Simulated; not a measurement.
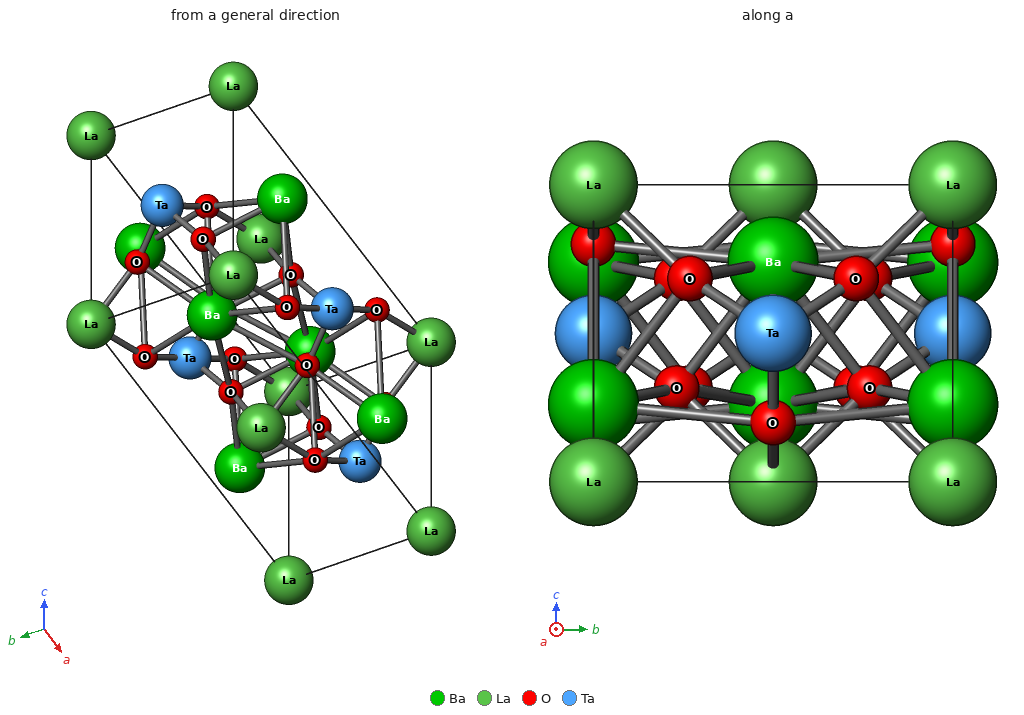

An orthographic ball-and-stick view of the structure, from a general direction and along the a axis. The conventional unit cell is drawn as a box.

Unit-cell dimensions: a = 10.581 Å, b = 6.131 Å, c = 6.194 Å, α = 90.00°, β = 125.07°, γ = 90.00°.

Bond cut-offs: Ba–O up to 3.52 Å, La–O up to 3.02 Å, O–Ta up to 2.54 Å (cut-off distances).

**What ratio of elements does the structure have?**

Ba$_{2}$LaTaO$_{6}$. The cell holds 4 Ba, 2 La, 2 Ta, 12 O, counting shared atoms by their share.

**Lattice type?**

Base-centred monoclinic.

**What is the Hermann-Mauguin symbol of the space group?**

C2/m (No. 12), with Ba on 4i, La on 2a, O on 8j, O on 4i and Ta on 2d.

The initial geometry was a structure listed in the Materials Project. Earlier steps of the study may have refined or changed the cell and positions. It was run through an electronic-structure code as a DFT input.

Time and hardware: the PBE single point behind this (20 atoms in its input) needed 1.8 s on 8 threads of Arm Neoverse V1, with a peak memory of 0.73 GiB. The host was shared, and the program was a development build.
